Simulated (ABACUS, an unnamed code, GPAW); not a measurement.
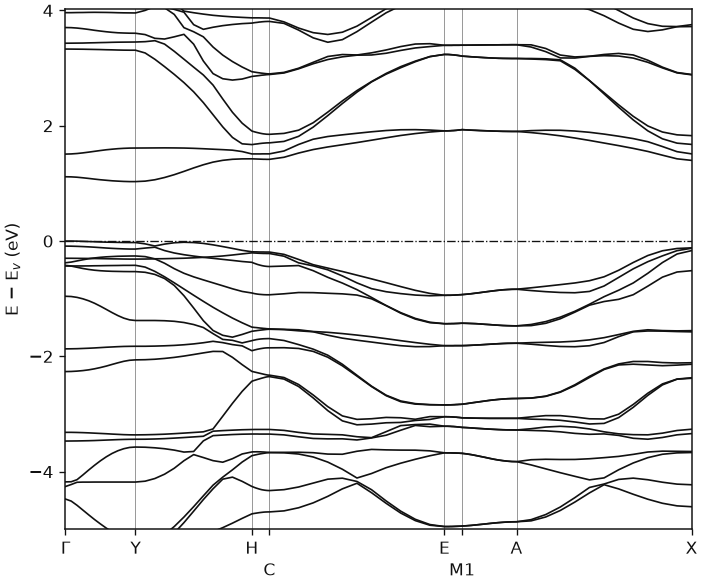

Band structure. Energies are counted from the top of the valence band. The path runs straight from each named point to the next.

### Which system does the plot belong to?
A. fluorite-type HgF₂, space group Fm-3m, 3 atoms in the primitive cell (cubic a = 5.540 Å); PBEsol
B. NiAs-type PdTe, space group P6_3/mmc, 4 atoms in the cell (a = 4.152 Å, c = 5.672 Å (hexagonal axes)); PBEsol
C. ZrS₃, space group P2_1/m (No. 11), 8 atoms in the cell (a = 5.18 Å, b = 3.65 Å, c = 9.20 Å, α = 90.00°, β = 97.42°, γ = 90.00°); LDA
D. rocksalt PbS, space group Fm-3m, 2 atoms in the primitive cell (cubic a = 5.931 Å); BP86+SOC

C. The bands leave a gap. The gap along this path is 1.03 eV, from the valence-band top at Γ to the conduction-band bottom at Y; the smallest direct gap, at Y, is only slightly larger at 1.06 eV. At Γ the lowest conduction band lies only 0.08 eV higher. At Y the top valence band lies only 0.03 eV lower. The top valence level at Γ is a single band, not degenerate (spin aside). The next level lies only 0.09 eV lower. The top valence band spans 0.9 eV and the lowest conduction band 0.9 eV.

Method: LDA, all-electron LAPW, no spin polarisation, no spin-orbit coupling, 5×7×3 k mesh (unnamed code).

LDA, GGA and most meta-GGA functionals understate gaps. The cell is at −4 GPa in this functional. The cell comes from a database of computed structures, and whether it is the stable form of this composition wasn't checked. In reduced coordinates of the cell that was run, Y is (0, 0, 0.5), H is (−0.472, 0, 0.608), C is (−0.5, 0, 0.5), E is (−0.5, 0.5, 0.5), M1 is (−0.528, 0.5, 0.392), A is (−0.5, 0.5, 0) and X is (−0.5, 0, 0).

Run times: PBEsol band structure in the unnamed code (4 atoms), 41 s on 2 threads; LDA band structure in the unnamed code (8 atoms), 53 s on 4 threads. The times give a sense of scale, and aren't a controlled comparison. The hosts were shared with other jobs. The unnamed code was a development build.
